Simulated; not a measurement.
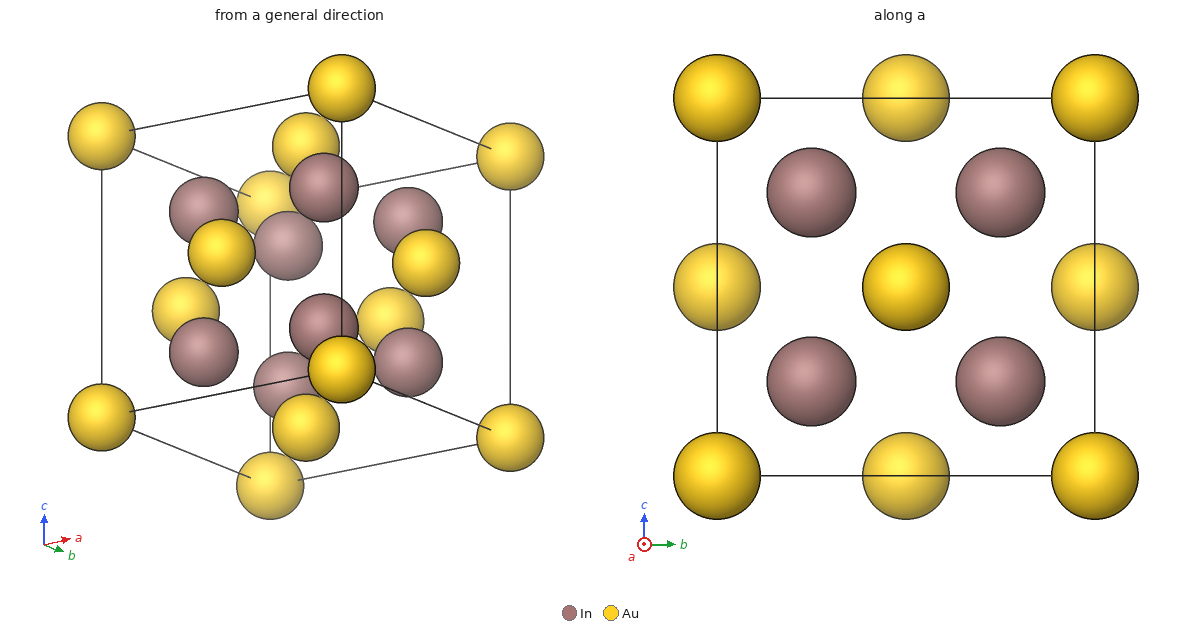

A spheres-only rendering, viewed from a general direction and along the a axis. The lines enclose the conventional unit cell; boundary atoms appear with their images.

Q: Which compound is drawn?

A: In₂Au. The cell holds 8 In, 4 Au, counting shared atoms by their share.

Q: State the lattice type.

A: Face-centred cubic.

Q: Identify the structure type.

A: Fluorite (CaF₂ type).

Source of the structure: a structure as deposited in the Crystallography Open Database. Earlier steps of the study may have refined or changed the cell and positions. It was set up as input for a calculation with the program.

Timing: the LDA single point behind this (3 atoms in its input) lasted 0.44 s of wall time on one thread (processor not recorded). The program was a development build.
